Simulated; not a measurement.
A series of calculations on TiAl$_{2}$

## 1. Relaxation

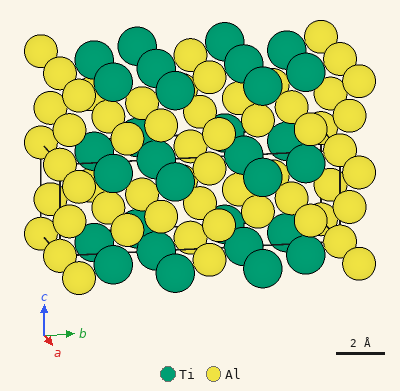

Solid TiAl2 (set up in Cmmm), before the relaxation. Style: spheres-only. Shown: the conventional cell (2 times the calculation's cell), repeated 2 × 1 × 2 with one cell outlined, slightly off an axis. Lengths and directions refer to the drawn axes.

Case: relaxed at 2 GPa.

Level of theory: DFT PBEsol, scalar-relativistic, plane waves, PAW.

Input
```yaml
crystal:
  lattice:
    - [1.9536125398, -6.0312110519, 0.0]
    - [1.9536125398, 6.0312110519, 0.0]
    - [0.0, 0.0, 3.9678238906]
  atoms:
    - { symbol: Ti, position: [0.6562904827, 0.3437095173, 0.0] }
    - { symbol: Ti, position: [0.3437095173, 0.6562904827, 0.0] }
    - { symbol: Al, position: [0.0, 0.0, 0.0] }
    - { symbol: Al, position: [0.8271358965, 0.1728641035, 0.5] }
    - { symbol: Al, position: [0.1728641035, 0.8271358965, 0.5] }
    - { symbol: Al, position: [0.5, 0.5, 0.5] }
basis:
  ecutwfc: 420
kpoints:
  mp_grid: { grid: [10, 10, 10] }
hamiltonian:
  xc: pbesol
scf:
  occupations: { method: fermi_dirac, width: 0.15 }
output:
  forces: true
  stress: true
  eigenvalues: true
  write_density: true
  write_potential: true
  elf: true
  volumetric_format: npy
relax:
  adjacent_minimum: "off"
  f_tol: 0.001
  max_steps: 60
  cell: { stress_tol: 0.02, p_target: 2.0 }
```

Launched with:
```bash
dft run input.yaml --threads 2 --pin off --max-ram 6144MiB --backend cpu --events-out ev --progress --plain --runs-dir out
```

Where does the relaxation end?

Over 4 accepted moves (5 points after the start) the energy rises by 1.6 meV per atom. With the target pressure of 2 GPa, the enthalpy E + pV changes by −1.7 meV per atom. Largest force component: 0.00055 eV/Å at the start, 0.00041 eV/Å at the end. The pressure goes from 0.00 to 1.99 GPa. The SCF was repeated once at an unchanged geometry on a basis and grid sized afresh for the cell, which shifted the energy by 0.1 meV per atom at most. The atoms keep their places relative to the cell (all moves are under 0.005 Å). The drawn cell changes as follows: a 3.907 → 3.885 Å (−0.6 %), b 12.062 → 11.996 Å (−0.6 %), c 3.968 → 3.945 Å (−0.6 %); the volume changes by −1.7 %. Near-neighbour distances that change, for instance: Ti1–Ti2 2.988 → 2.969 Å, Al3–Al4 2.878 → 2.860 Å, Al4–Al6 2.857 → 2.840 Å, Ti1–Al5 2.792 → 2.775 Å. The space group stays Cmmm (No. 65).

History of the run:

```csv
step,"E − E(0), meV/atom","largest force component, eV/Å","pressure, GPa","volume, Å³/atom",note
0,0.00,0.0006,0.00,15.584,
1,3.91,0.0982,3.14,15.181,
2,1.49,0.0060,1.98,15.325,
3,1.53,0.0011,2.00,15.323,
4,1.53,0.0005,2.00,15.322,
5,1.60,0.0004,1.99,15.322,"same geometry, new basis"
```

## 2. Relaxation

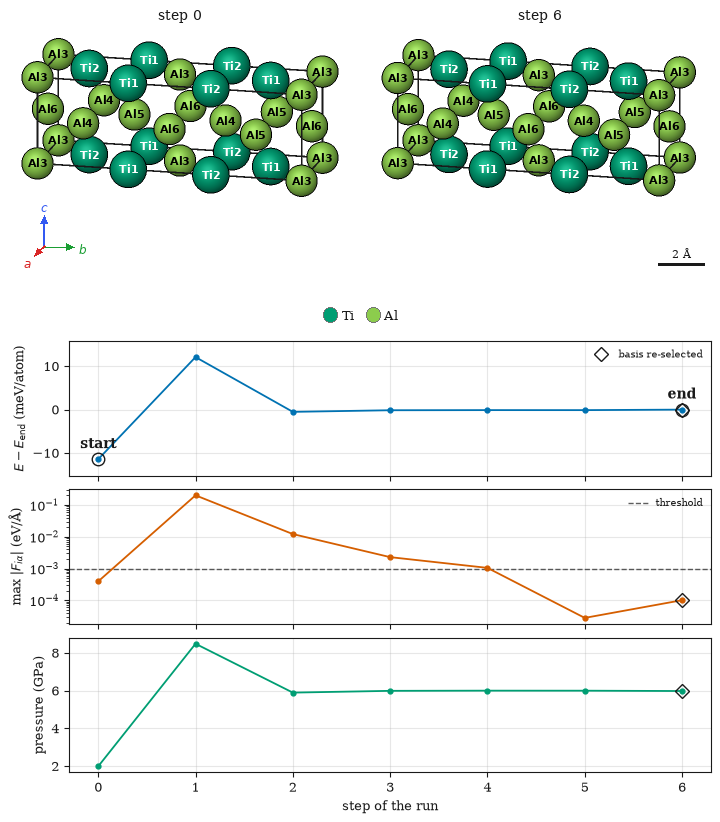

First and last geometry of a relaxation of crystalline TiAl2 (set up in Cmmm), with the history of the run. Style: spheres-only. Shown: the conventional cell (2 times the calculation's cell), slightly off an axis. Lengths and directions refer to the drawn axes.

Case: relaxed at 6 GPa.

Method: DFT PBEsol, scalar-relativistic, plane waves, PAW. (plane-wave cutoff 420 eV; k-point mesh 10 × 10 × 10; occupations fermi dirac; smearing width 0.15 eV; target pressure 6 GPa; no spin polarisation; cell and atoms relaxed; force threshold 0.001 eV/Å; at most 60 steps)

**Read the history and describe the run.**

It converged. The largest moves relative to the cell, 0.004 Å, are those of Al4 and Al5. Al5 goes along +b. By element the largest moves are Al 0.004 Å, Ti 0.003 Å. The drawn cell changes as follows: a 3.885 → 3.846 Å (−1.0 %), b 11.996 → 11.876 Å (−1.0 %), c 3.945 → 3.903 Å (−1.1 %); the volume changes by −3.0 %. Among the contacts that change: Ti1–Ti2 2.969 → 2.935 Å, Al3–Al4 2.860 → 2.828 Å, Al4–Al6 2.840 → 2.808 Å, Ti1–Al5 2.775 → 2.746 Å. The space group stays Cmmm (No. 65). After 5 accepted moves (6 points after the start) the energy has risen by 11.4 meV per atom. With the target pressure of 6 GPa, the enthalpy E + pV changes by −6.0 meV per atom. The largest force component goes from 0.0004 to 0.0001 eV/Å. The pressure goes from 1.99 to 5.98 GPa. At 1 point the geometry stayed and the basis and grid were re-selected for the new cell (energy shift of 0.1 meV per atom at most each time).

## 3. A change

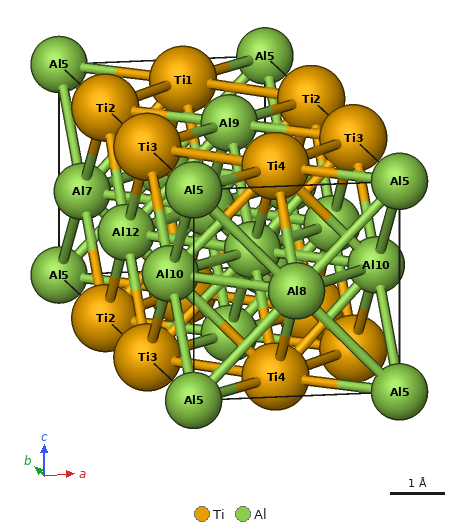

The starting point is a crystal of TiAl$_{2}$ (set up in Cmmm). A ball-and-stick model of the cell of the calculation, seen slightly off an axis.

Level of theory: DFT r2SCAN, scalar-relativistic, plane waves, PAW. Settings: plane-wave cutoff 500 eV; k-point mesh 10 × 4 × 10; occupations gaussian; smearing width 0.1 eV; no spin polarisation.

Now this is done to it. Biaxial strain in the a–b plane, +2.0 %, is applied. The c axis and the atoms are relaxed.

Input
```yaml
crystal:
  lattice:
    - [3.9916180335, 0.0, 0.0]
    - [0.0, 12.3092451305, 0.0]
    - [0.0, 0.0, 3.9449491183]
  atoms:
    - { symbol: Ti, position: [0.5, 0.8435824419, 0.0] }
    - { symbol: Ti, position: [0.0, 0.6564175581, 0.0] }
    - { symbol: Ti, position: [0.0, 0.3435824419, 0.0] }
    - { symbol: Ti, position: [0.5, 0.1564175581, 0.0] }
    - { symbol: Al, position: [0.0, 0.0, 0.0] }
    - { symbol: Al, position: [0.5, 0.6725778137, 0.5] }
    - { symbol: Al, position: [0.0, 0.8274221863, 0.5] }
    - { symbol: Al, position: [0.5, 0.0, 0.5] }
    - { symbol: Al, position: [0.5, 0.5, 0.0] }
    - { symbol: Al, position: [0.0, 0.1725778137, 0.5] }
    - { symbol: Al, position: [0.5, 0.3274221863, 0.5] }
    - { symbol: Al, position: [0.0, 0.5, 0.5] }
basis:
  ecutwfc: 500
kpoints:
  mp_grid: { grid: [10, 4, 10] }
hamiltonian:
  xc: r2scan
scf:
  occupations: { method: gaussian, width: 0.1 }
output:
  forces: true
  stress: true
  eigenvalues: true
relax:
  adjacent_minimum: "off"
  f_tol: 0.008
  max_steps: 40
  cell: { stress_tol: 0.015, fix: [a, b, gamma] }
```

Command:
```bash
dft run input.yaml --threads 1 --pin off --max-ram 2560MiB --backend cpu --events-out ev --progress --plain --runs-dir out
```

**What is the effect?**

Cell: a 3.913 → 3.992 Å (+2.0 %), b 12.068 → 12.309 Å (+2.0 %), c 3.993 → 3.937 Å (−1.4 %). Volume +2.6 %. The largest moves relative to the cell, 0.011 Å, are those of Ti1, Ti2, Ti3 and Ti4. Ti2 goes along −b. By element the largest moves are Ti 0.011 Å, Al 0.008 Å. Near-neighbour distances before and after: Ti–Ti 2.988 → 3.065 Å, Al–Al 2.858 → 2.921 Å, Al–Ti 2.719 → 2.765 Å, Al–Al 2.706 → 2.748 Å. The space group stays Cmmm (No. 65). Energy change: +8.9 meV per atom. Pressure: 0.0 GPa before, −2.9 GPa after. The principal stresses (compression positive) are −4.2 GPa along a, −4.4 GPa along b, none along the third axis.

Drawn alike, the variant:

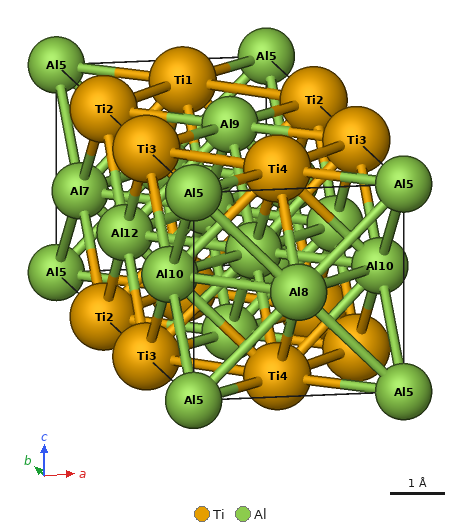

Wall time of the runs, where recorded: PBEsol cell relaxation (2 runs, 6 atoms), 40 to 46 s each on 2 threads of Intel Xeon 6975P-C (Granite Rapids); r2SCAN single point (12 atoms), 65 s on one thread of Intel Xeon Platinum 8488C (Sapphire Rapids); r2SCAN cell relaxation (12 atoms), 5.9 min on one thread of Intel Xeon Platinum 8488C (Sapphire Rapids). The times give a sense of scale, and aren't a controlled comparison. The hosts were shared, so the times are rough. The program was a development build.
